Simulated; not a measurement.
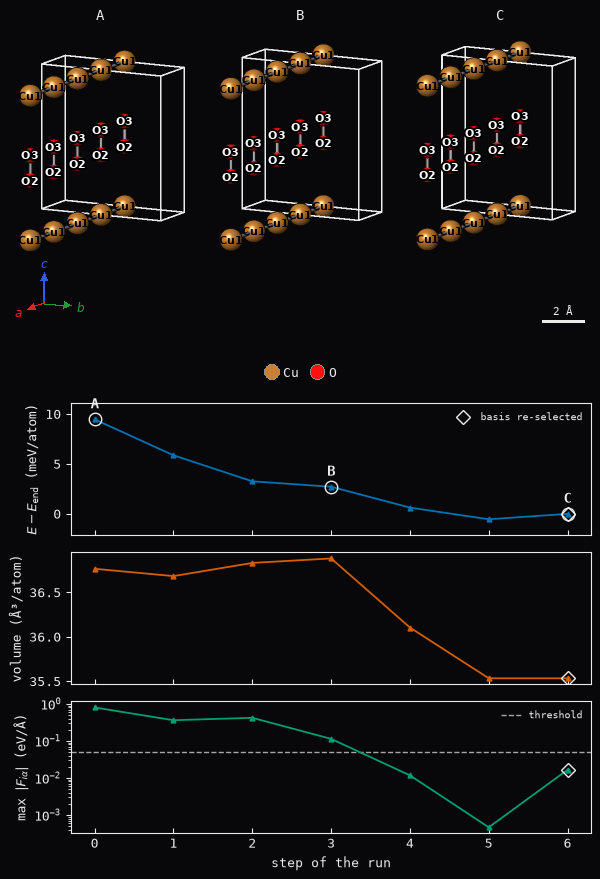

Frames of a relaxation of crystalline CuO$_{2}$ (set up in Pmmm) (coarse preliminary run), marked on the history of the run. The picture is a ball-and-stick view of the cell of the calculation, repeated 4 × 1 × 1 with one cell outlined, seen slightly off an axis.

These are results of DFT PBE+U+D3(BJ), scalar-relativistic, plane waves, PAW, not measurements. (plane-wave cutoff 420 eV; k-point mesh 8 × 4 × 4; occupations gaussian; smearing width 0.1 eV; U Cu 4.0 eV; collinear spin; cell and atoms relaxed; force threshold 0.05 eV/Å; at most 80 steps)

**Describe the path.**

After 5 accepted moves (6 points after the start) the energy has fallen by 9.5 meV per atom. The largest force component goes from 0.8 to 0.017 eV/Å. Pressure: −0.68 GPa at the start and −0.05 GPa at the end. The SCF was repeated once at an unchanged geometry on a basis and grid sized afresh for the cell, which shifted the energy by 0.5 meV per atom at most. The largest moves relative to the cell, 0.047 Å, are those of O2 and O3. O3 goes along −c. Cu stays in place. Cell: a 2.421 → 2.382 Å (−1.6 %), b 6.446 → 5.966 Å (−7.4 %), c 7.067 → 7.502 Å (+6.2 %). Volume −3.4 %. Among the contacts that change: Cu1–Cu1 2.421 → 2.382 Å, O2–O3 1.238 → 1.221 Å. The space group stays Pmmm (No. 47). The run took 46 s on 2 threads of Arm Neoverse V2 (shared host), peak memory 0.54 GiB. Energy changes below include the shifts from bases selected anew. From step 0 to 3: O atoms move most (0.04 Å), volume +0.3 %, energy −6.8 meV per atom. From step 3 to 6: volume −3.7 %, energy −2.7 meV per atom.

```tsv
step	E − E(0), meV/atom	largest force component, eV/Å	pressure, GPa	volume, Å³/atom	note
0	0.00	0.7966	-0.68	36.766	
1	-3.60	0.3607	-0.30	36.684	
2	-6.21	0.4193	0.37	36.832	
3	-6.75	0.1131	0.13	36.883	
4	-8.84	0.0117	0.01	36.105	
5	-10.02	0.0005	-0.02	35.534	
6	-9.47	0.0166	-0.05	35.534	same geometry, new basis
```
